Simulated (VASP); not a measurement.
## Re: efg calculation

Re (P2₁/m, 2 atoms in the cell), computed with Kohn-Sham DFT of a periodic cell, PBE, VASP PAW PBE potentials, recommended, no spin polarisation (VASP 6.6.1).

The structure derives from an entry of the Crystallography Open Database. It belongs to a series of runs on one base structure; here: atom 2 (Re) moved by [0.056569, 0.056569, 0.0] Å, PAW files.

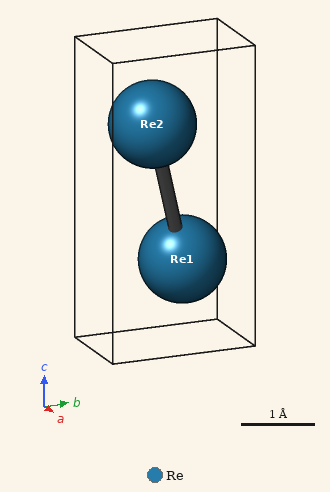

Figure 1. The structure as given in the input (ball-and-stick view of the cell of the calculation, seen slightly off an axis; atoms are numbered from 1 in the order of the input). An atom can appear more than once, as a periodic image. Near neighbours in the periodic cell (some may lie outside the picture): Re has 12 Re at 2.52 to 2.60 Å.

Key numbers:

```csv
quantity,value
outcome,converged
space group (tolerance 0.01 Å),P2₁/m (11)
electrons treated,14
free energy,−23.1662 eV
gap on the k-point mesh,none (metallic)
pressure,117.18 GPa
largest force (length of the vector),0.643 eV/Å
hardware,"1 thread of Intel Xeon (Granite Rapids), 64 GiB of memory available, shared host"
wall time,1.7 min
peak memory,0.27 GiB
```

Notes:

Spin–orbit coupling is left out, which matters for Re. The cell is under a pressure of 117 GPa at this level, so it is not at its volume of zero pressure.

INCAR:
```
PREC = Accurate ; ENCUT = 520
EDIFF = 1E-8 ; ISMEAR = -1
SIGMA = 0.05 ; LREAL = F
LASPH = T ; NELM = 100
ALGO = Fast ; ISIF = 2
LWAVE = F ; LCHARG = F
GGA = PE ; LEFG = T
NBANDS = 14
```

KPOINTS:
```
Automatic mesh
0
Gamma
  14 14 8
```

POSCAR:
```
Re
1.0
    2.6029010724      0.0000000000      0.0000000000
   -1.3014505362      2.2541784522      0.0000000000
    0.0000000000      0.0000000000      4.1620000000
Re
2
Direct
    0.3333333333      0.6666666667      0.2500000000
    0.7009473116      0.3584285071      0.7500000000
```

Launched with:
```bash
cat potpaw_PBE.64/Re/POTCAR > POTCAR
mpirun -np 1 vasp_std > vasp.out
```

OSZICAR:
```
N       E                     dE             d eps       ncg     rms          rms(c)
DAV:   1     0.234605278777E+02    0.23461E+02   -0.70370E+03 27984   0.132E+03
DAV:   2    -0.233841234758E+02   -0.46845E+02   -0.41806E+02 22990   0.311E+02
DAV:   3    -0.242894206329E+02   -0.90530E+00   -0.89178E+00 21034   0.411E+01
DAV:   4    -0.242975767811E+02   -0.81561E-02   -0.81513E-02 21924   0.249E+00
DAV:   5    -0.242977186570E+02   -0.14188E-03   -0.14186E-03 20994   0.590E-01    0.607E+01
RMM:   6    -0.235160476061E+02    0.78167E+00   -0.58731E-02 16824   0.110E+01    0.306E+01
RMM:   7    -0.231725686793E+02    0.34348E+00   -0.11560E+00 21191   0.152E+01    0.413E-01
RMM:   8    -0.231695912274E+02    0.29775E-02   -0.28298E-02 20850   0.245E+00    0.959E-01
RMM:   9    -0.231667364113E+02    0.28548E-02   -0.27923E-03 17650   0.108E+00    0.177E-01
RMM:  10    -0.231661003982E+02    0.63601E-03   -0.93554E-04 16801   0.110E+00    0.465E-02
RMM:  11    -0.231662397084E+02   -0.13931E-03   -0.19498E-03 21913   0.323E-01    0.222E-02
RMM:  12    -0.231662431009E+02   -0.33925E-05   -0.10396E-04 21874   0.842E-02    0.245E-02
RMM:  13    -0.231662421815E+02    0.91940E-06   -0.96677E-06 20880   0.385E-02    0.135E-02
RMM:  14    -0.231662397875E+02    0.23940E-05   -0.77769E-07 16816   0.458E-02    0.201E-03
RMM:  15    -0.231662397020E+02    0.85452E-07   -0.26828E-06 21781   0.170E-02    0.243E-03
RMM:  16    -0.231662396846E+02    0.17399E-07   -0.39456E-07 20442   0.450E-03    0.166E-03
RMM:  17    -0.231662395044E+02    0.18025E-06   -0.27019E-08 12679   0.375E-03    0.682E-04
RMM:  18    -0.231662394631E+02    0.41338E-07    0.71202E-10 11959   0.498E-03    0.539E-03
RMM:  19    -0.231662395074E+02   -0.44326E-07   -0.45611E-09 11694   0.807E-03    0.183E-03
RMM:  20    -0.231662394817E+02    0.25690E-07   -0.19807E-08 12449   0.723E-03    0.143E-03
RMM:  21    -0.231662395087E+02   -0.26986E-07   -0.55502E-09 10384   0.357E-03    0.437E-04
RMM:  22    -0.231662395185E+02   -0.98366E-08    0.43531E-10  9724   0.387E-03
   1 F= -.23166240E+02 E0= -.23160905E+02  d E =-.106693E-01
```

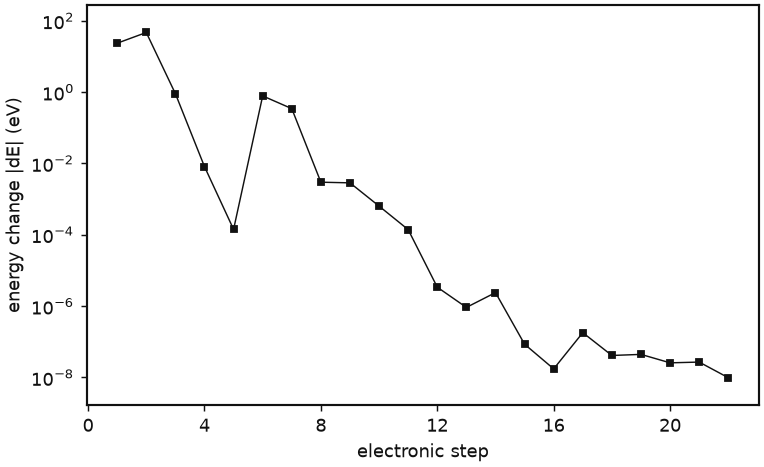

Figure 2. Convergence of the self-consistent field: energy change |dE| against the electronic step. It takes 22 electronic steps. The density is held fixed in the first few steps, and dE rises again when its update begins.

Parts of OUTCAR:
```
PREC = Accurate
   ENCUT = 520
   EDIFF = 1E-8
   ISMEAR = -1
   LREAL = F
   LASPH = T
   NELM = 100
   ISIF = 2
   GGA = PE

 ion  position               nearest neighbor table
   1  0.333  0.667  0.250-   2 2.52   2 2.52   2 2.58   2 2.58   2 2.60   2 2.60
   2  0.701  0.358  0.750-   1 2.52   1 2.52   1 2.58   1 2.58   1 2.60   1 2.60

  LATTYP: Found a hexagonal cell.
 ALAT       =     2.6029010724
 C/A-ratio  =     1.5989850879

  Lattice vectors:

 A1 = (   2.6029010724,   0.0000000000,   0.0000000000)
 A2 = (  -1.3014505362,   2.2541784522,   0.0000000000)
 A3 = (   0.0000000000,   0.0000000000,   4.1620000000)

Analysis of symmetry for initial positions (statically):
=====================================================================
 Subroutine PRICEL returns:
 Original cell was already a primitive cell.

 Routine SETGRP: Setting up the symmetry group for a
 hexagonal supercell.

 Subroutine GETGRP returns: Found  4 space group operations
 (whereof  1 operations were pure point group operations)
 out of a pool of 24 trial point group operations.

The static configuration has the point symmetry C_1 .
 The point group associated with its full space group is C_2h.

Analysis of symmetry for dynamics (positions and initial velocities):
=====================================================================
 Subroutine PRICEL returns:
 Original cell was already a primitive cell.

 Routine SETGRP: Setting up the symmetry group for a
 hexagonal supercell.

 Subroutine GETGRP returns: Found  4 space group operations
 (whereof  1 operations were pure point group operations)
 out of a pool of 24 trial point group operations.

The dynamic configuration has the point symmetry C_1 .
 The point group associated with its full space group is C_2h.

 Subroutine INISYM returns: Found  4 space group operations
 (whereof  1 operations are pure point group operations),
 and found     1 'primitive' translations

----------------------------------------------------------------------------------------

                                     Primitive cell

  volume of cell :      24.4201

  direct lattice vectors                    reciprocal lattice vectors
     2.602901072  0.000000000  0.000000000     0.384186710  0.221810301  0.000000000
    -1.301450536  2.254178452  0.000000000     0.000000000  0.443620601  0.000000000
     0.000000000  0.000000000  4.162000000     0.000000000  0.000000000  0.240269101

  length of vectors
     2.602901072  2.602901072  4.162000000     0.443620601  0.443620601  0.240269101

  position of ions in fractional coordinates (direct lattice)
     0.333333333  0.666666667  0.250000000
     0.700947312  0.358428507  0.750000000

  ion indices of the primitive-cell ions
   primitive index   ion index
                 1           1
                 2           2

----------------------------------------------------------------------------------------

 KPOINTS: Automatic mesh

Automatic generation of k-mesh.
 Grid dimensions read from file:
 generate k-points for:   14   14    8

 Generating k-lattice:

  Cartesian coordinates                     Fractional coordinates (reciprocal lattice)
     0.027441908  0.015843593  0.000000000     0.071428571  0.000000000  0.000000000
     0.000000000  0.031687186  0.000000000     0.000000000  0.071428571  0.000000000
     0.000000000  0.000000000  0.030033638     0.000000000  0.000000000  0.125000000

  Length of vectors
     0.031687186  0.031687186  0.030033638

  Shift w.r.t. Gamma in fractional coordinates (k-lattice)
     0.000000000  0.000000000  0.000000000

 Subroutine IBZKPT returns following result:
 ===========================================

 Found    500 irreducible k-points:

 Following reciprocal coordinates:
            Coordinates               Weight
  0.000000  0.000000  0.000000      1.000000
  0.071429 -0.000000  0.000000      2.000000
  0.000000  0.071429  0.000000      2.000000
 -0.071429  0.071429  0.000000      2.000000
  0.142857  0.000000  0.000000      2.000000
  0.000000  0.142857  0.000000      2.000000
 -0.142857  0.142857  0.000000      2.000000
  0.214286  0.000000  0.000000      2.000000
  0.000000  0.214286  0.000000      2.000000
 -0.214286  0.214286  0.000000      2.000000
  0.285714  0.000000  0.000000      2.000000
  0.000000  0.285714  0.000000      2.000000
 -0.285714  0.285714  0.000000      2.000000
  0.357143  0.000000  0.000000      2.000000
  0.000000  0.357143  0.000000      2.000000
 -0.357143  0.357143  0.000000      2.000000
  0.428571  0.000000  0.000000      2.000000
  0.000000  0.428571  0.000000      2.000000
 -0.428571  0.428571  0.000000      2.000000
  0.500000  0.000000  0.000000      1.000000
  0.000000  0.500000  0.000000      1.000000
  0.500000  0.500000  0.000000      1.000000
  0.071429  0.071429  0.000000      2.000000
 -0.071429  0.142857  0.000000      2.000000
 [... further k-points ...]
   k-points           NKPTS =    500   k-points in BZ     NKDIM =    500   number of bands    NBANDS=     14
   number of dos      NEDOS =    301   number of ions     NIONS =      2
   total plane-waves  NPLWV =  12800
   dimension x,y,z NGX =    20 NGY =   20 NGZ =   32
   dimension x,y,z NGXF=    40 NGYF=   40 NGZF=   64
   ions per type =               2
   NGX,Y,Z   is equivalent  to a cutoff of  12.77, 12.77, 12.78 a.u.
   NGXF,Y,Z  is equivalent  to a cutoff of  25.55, 25.55, 25.56 a.u.
 SYSTEM =  unknown system
   PREC   = accura    normal or accurate (medium, high low for compatibility)
   ISTART =      0    job   : 0-new  1-cont  2-samecut
   ICHARG =      2    charge: 1-file 2-atom 10-const
   ISPIN  =      1    spin polarized calculation?
   LNONCOLLINEAR =      F non collinear calculations
   LSORBIT =      F    spin-orbit coupling
   LASPH  =      T    aspherical Exc in radial PAW
   ENCUT  =  520.0 eV  38.22 Ry    6.18 a.u.   4.84  4.84  7.74*2*pi/ulx,y,z
   NELM   =    100;   NELMIN=  2; NELMDL= -5     # of ELM steps
   EDIFF  = 0.1E-07   stopping-criterion for ELM
   LREAL  =      F    real-space projection
   EDIFFG = 0.1E-06   stopping-criterion for IOM
   NSW    =      0    number of steps for IOM
   IBRION =     -1    ionic relax: 0-MD 1-quasi-New 2-CG
   NFREE  =      0    steps in history (QN), initial steepest desc. (CG)
   ISIF   =      2    stress and relaxation
   ISYM   =      2    0-nonsym 1-usesym 2-fastsym
   POTIM  = 0.5000    time-step for ionic-motion
   TEBEG  =    0.0;   TEEND  =   0.0 temperature during run
   PSTRESS=    0.0 pullay stress
   NELECT =      14.0000    total number of electrons
   NUPDOWN=      -1.0000    fix difference up-down
   EMIN   =  10.00;   EMAX   =-10.00  energy-range for DOS
   EFERMI =   0.00;   METHOD = LEGACY
   ISMEAR =    -1;   SIGMA  =   0.05  broadening in eV -4-tet -1-fermi 0-gaus
   EFERMI_NEDOS =   21; number of points for ismear=-14 and -15
   IALGO  =     68    algorithm
   IMIX   =      4    mixing-type and parameters
     AMIX     =   0.40;   BMIX     =  1.00
     AMIX_MAG =   1.60;   BMIX_MAG =  1.00
  volume/ion in A,a.u.               =      12.21        82.40
  Fermi-wavevector in a.u.,A,eV,Ry     =   1.359987  2.570003 25.164863  1.849565
  Thomas-Fermi vector in A             =   2.486688
   LORBIT       =      0    0 simple, 1 ext, 2 COOP (PROOUT), +10 PAW based schemes
   GGA     = PE    functional components
   LHFCALC =     F    Hartree Fock is set to
   AEXX    =    0.0000 exact exchange contribution
   IVDW    =     0    specifies the selected vdW correction
   LEPSILON=     F    determine dielectric tensor
   LRPA    =     F    only Hartree local field effects (RPA)
 non-spin polarized calculation
 RMM-DIIS sequential band-by-band and
  energy-cutoff  :      520.00
  volume of cell :       24.42
 maximum number of plane-waves:       679
   NGX =  9   NGY =  9   NGZ = 15

 number of electron      14.0000001 magnetization

 Free energy of the ion-electron system (eV)
  ---------------------------------------------------
  ext. energy  EPLUGINS =         0.00000000
  ---------------------------------------------------
  free energy    TOTEN  =       -23.16623952 eV

  energy without entropy =      -23.15557019  energy(sigma->0) =      -23.16090486

 E-fermi :  10.3837     XC(G=0): -14.7784     alpha+bet :-17.7255

 val. band max:       10.3758869622   @ k =   0.2143   0.0000   0.0000
 cond. band min:      10.3854600355   @ k =   0.0000   0.1429   0.1250
 fundamental gap:      0.0095730733
 Fermi energy:        10.3837369695

 k-point     1 :       0.0000    0.0000    0.0000
  band No.  band energies     occupation
      1      -0.7564      2.00000
      2       2.2515      2.00000
      3       8.0984      2.00000
      4       8.2812      2.00000
      5       8.2858      2.00000
      6       9.2235      2.00000
      7       9.5624      2.00000
      8      10.0854      1.99489
      9      10.8147      0.00036
     10      11.7526      0.00000
     11      14.1325      0.00000
     12      15.1390      0.00000
     13      23.1157      0.00000
     14      24.6241      0.00000

 k-point     2 :       0.0714   -0.0000    0.0000
  band No.  band energies     occupation
      1      -0.4943      2.00000
      2       2.5038      2.00000
      3       7.5030      2.00000
      4       8.5226      2.00000
      5       8.6914      2.00000
      6       9.4542      2.00000
      7       9.4648      2.00000
      8       9.7715      1.99999
      9      10.5423      0.08047
     10      10.9256      0.00004
     11      14.3736      0.00000
     12      16.2565      0.00000
     13      23.2053      0.00000
     14      25.2221      0.00000

 k-point     3 :       0.0000    0.0714    0.0000
  band No.  band energies     occupation
      1      -0.4957      2.00000
      2       2.4875      2.00000
      3       7.6385      2.00000
      4       8.3680      2.00000
      5       8.8064      2.00000
      6       9.0863      2.00000
      7       9.7501      1.99999
      8       9.7896      1.99999
      9      10.2604      1.84351
     10      11.0757      0.00000
     11      14.9796      0.00000
     12      15.7622      0.00000
     13      23.2119      0.00000
     14      25.2418      0.00000

 k-point     4 :      -0.0714    0.0714    0.0000
  band No.  band energies     occupation
      1      -0.4953      2.00000
      2       2.4924      2.00000
      3       7.5980      2.00000
      4       8.4172      2.00000
      5       8.8003      2.00000
      6       9.0928      2.00000
      7       9.7365      2.00000
      8       9.7383      2.00000
      9      10.4272      0.59080
     10      10.9959      0.00001
     11      14.7374      0.00000
     12      15.9679      0.00000
     13      23.2112      0.00000
     14      25.2354      0.00000

 k-point     5 :       0.1429    0.0000    0.0000
  band No.  band energies     occupation
      1       0.2443      2.00000
      2       3.1673      2.00000
      3       6.7400      2.00000
      4       8.5778      2.00000
      5       8.5908      2.00000
      6       9.2375      2.00000
      7       9.7733      1.99999
      8       9.9178      1.99982
      9      10.0691      1.99631
     10      10.1502      1.98143
     11      14.8669      0.00000
     12      18.3156      0.00000
     13      23.2234      0.00000
     14      26.8097      0.00000

 [... the levels of 18 k-points are left out ...]

 k-point    24 :      -0.0714    0.1429    0.0000
  band No.  band energies     occupation
      1       0.0027      2.00000
      2       2.9168      2.00000
      3       7.0883      2.00000
      4       8.6700      2.00000
      5       8.7384      2.00000
      6       8.9126      2.00000
      7       9.3325      2.00000
      8       9.8741      1.99993
      9      10.1852      1.96295
     10      10.5723      0.04500
     11      15.5028      0.00000
     12      17.0848      0.00000
     13      23.2892      0.00000
     14      26.3950      0.00000

 [... further k-points ...]

------------------------ aborting loop because EDIFF is reached ----------------------------------------

  FORCE on cell =-STRESS in cart. coord.  units (eV):
  Direction    XX          YY          ZZ          XY          YZ          ZX
  --------------------------------------------------------------------------------------
  -------------------------------------------------------------------------------------
  Total       17.9922245     16.8477927     18.7393256      0.5012825      0.0000000      0.0000000
  in kB     1180.4494986   1105.3646206   1229.4659555     32.8885807      0.0000000      0.0000000
  external PRESSURE =    1171.7600249 kB  Pullay stress =       0.0000000 kB

 VOLUME and BASIS-vectors are now :
 -----------------------------------------------------------------------------
  energy-cutoff  :      520.00
  volume of cell :       24.42
      direct lattice vectors                 reciprocal lattice vectors
     2.602901072  0.000000000  0.000000000     0.384186710  0.221810301  0.000000000
    -1.301450536  2.254178452  0.000000000     0.000000000  0.443620601  0.000000000
     0.000000000  0.000000000  4.162000000     0.000000000  0.000000000  0.240269101

 POSITION                                       TOTAL-FORCE (eV/Angst)
 -----------------------------------------------------------------------------------
     -0.00000      1.50279      1.04050         0.480092      0.427163      0.000000
      1.35802      0.80796      3.12150        -0.480092     -0.427163      0.000000
 -----------------------------------------------------------------------------------
    total drift:                               -0.000001      0.000001      0.000000

  FREE ENERGIE OF THE ION-ELECTRON SYSTEM (eV)
  ---------------------------------------------------
  free  energy   TOTEN  =       -23.1662395185 eV

  energy  without entropy=      -23.1555701921  energy(sigma->0) =      -23.16090486

 Electric field gradients (V/A^2)
---------------------------------------------------------------------
 ion       V_xx      V_yy      V_zz      V_xy      V_xz      V_yz
---------------------------------------------------------------------
   1      10.399    93.255  -103.653   -37.653     0.000     0.000
   2      10.399    93.254  -103.653   -37.654     0.000    -0.000
---------------------------------------------------------------------

 Electric field gradients after diagonalization (V/A^2)
 (convention: |V_zz| > |V_xx| > |V_yy|)
----------------------------------------------------------------------
 ion       V_xx      V_yy      V_zz     asymmetry (V_yy - V_xx)/ V_zz
----------------------------------------------------------------------
   1    -103.653    -4.156   107.809       0.923
   2    -103.653    -4.156   107.809       0.923
----------------------------------------------------------------------

           NMR quadrupolar parameters

 Cq : quadrupolar parameter    Cq=e*Q*V_zz/h
 eta: asymmetry parameters     (V_yy - V_xx)/ V_zz
 Q  : nuclear electric quadrupole moment in mb (millibarn)
----------------------------------------------------------------------
 ion       Cq(MHz)       eta       Q (mb)
----------------------------------------------------------------------
   1       0.261       0.923       1.000
   2       0.261       0.923       1.000
----------------------------------------------------------------------
```

CONTCAR:
```
Re
   1.00000000000000
     2.6029010723999999    0.0000000000000000    0.0000000000000000
    -1.3014505362000000    2.2541784522000001    0.0000000000000000
     0.0000000000000000    0.0000000000000000    4.1619999999999999
  Re
     2
Direct
     0.3333333332999970    0.6666666667000030    0.2500000000000000
     0.7009473115999967    0.3584285071000011    0.7500000000000000

  0.00000000E+00  0.00000000E+00  0.00000000E+00
  0.00000000E+00  0.00000000E+00  0.00000000E+00
```

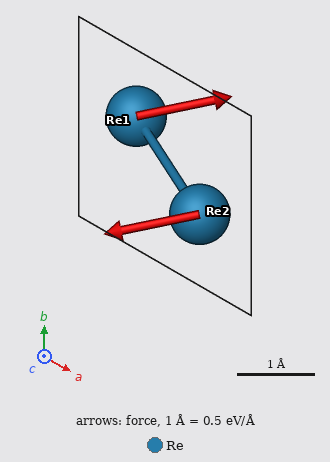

Figure 3. Forces on the atoms as red arrows (ball-and-stick view of the cell of the calculation, along the c axis; atoms are numbered from 1 in the order of the input). The largest act on Re1, Re2 (0.64 eV/Å). The geometry is not a stationary point of this energy.
